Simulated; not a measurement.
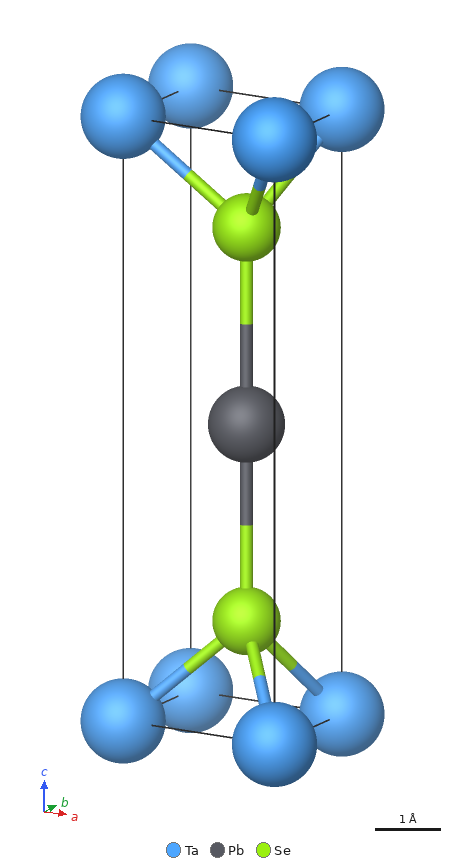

This ball-and-stick model is shown slightly off an axis. The outline marks the conventional unit cell. Cell: a = 3.48 Å, b = 3.48 Å, c = 9.50 Å, α = 90.00°, β = 90.00°, γ = 120.00°.

The model was built from a structure as deposited in the Crystallography Open Database. Earlier steps of the study may have refined or changed the cell and positions. It was the input of a calculation with the program.

### Describe the arrangement of the atoms.

The material is TaPbSe₂. The atoms follow space group P-6m2 (No. 187); the Bravais lattice is primitive hexagonal. With Z = 1, the cell contains 1 Ta, 1 Pb, 2 Se. Ta is linked to six Se in a trigonal prismatic arrangement at about 2.6 Å. The neighbours of Pb are two Se in a linear arrangement at about 3.1 Å. Each Se atom is coordinated by three Ta and one Pb (about 2.6 Å to Ta, 3.1 Å to Pb). Some metal-metal contacts may not be counted. The bonds build a three-dimensional framework.

Computational set-up: DFT PBE, scalar-relativistic, plane waves, PAW, a 420 eV plane-wave basis, a 15×15×6 mesh of k-points, Gaussian smearing of 0.1 eV, no spin polarisation.

### How large a gap does the method give, if there is one?

No gap: in this calculation bands cross the Fermi level.

### What are the atomic charges by Bader's partition?

Ta +1.43 e; Pb +0.29 e; Se -0.86 e.

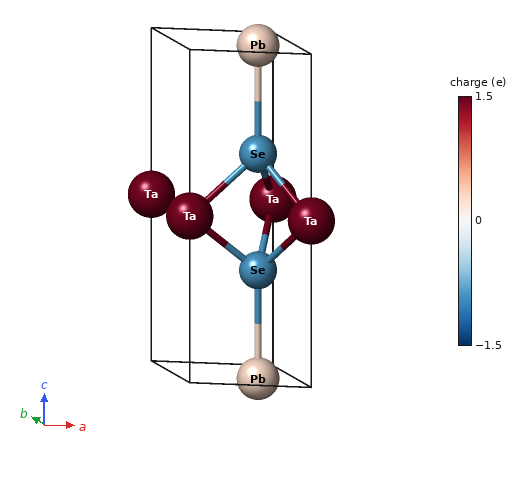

The atoms coloured by those charges. The run's cell of 4 atoms is drawn, so axes and origin can differ from the first picture.

### Is this the optimised geometry for these settings?

Yes. All forces vanish to within 0.01 eV/Å. The pressure is 0.0 GPa, close to zero.

Timing: the PBE single point behind this (4 atoms in its input) took 3.8 min of wall time on one thread of Intel Xeon Platinum 8175M (Skylake/Cascade Lake). The command was `dft run input.yaml --threads 1 --pin off --max-ram 2560MiB --backend cpu --events-out ev --progress --plain --runs-dir out`. The host was shared, so the time is rough. The program was a development build.
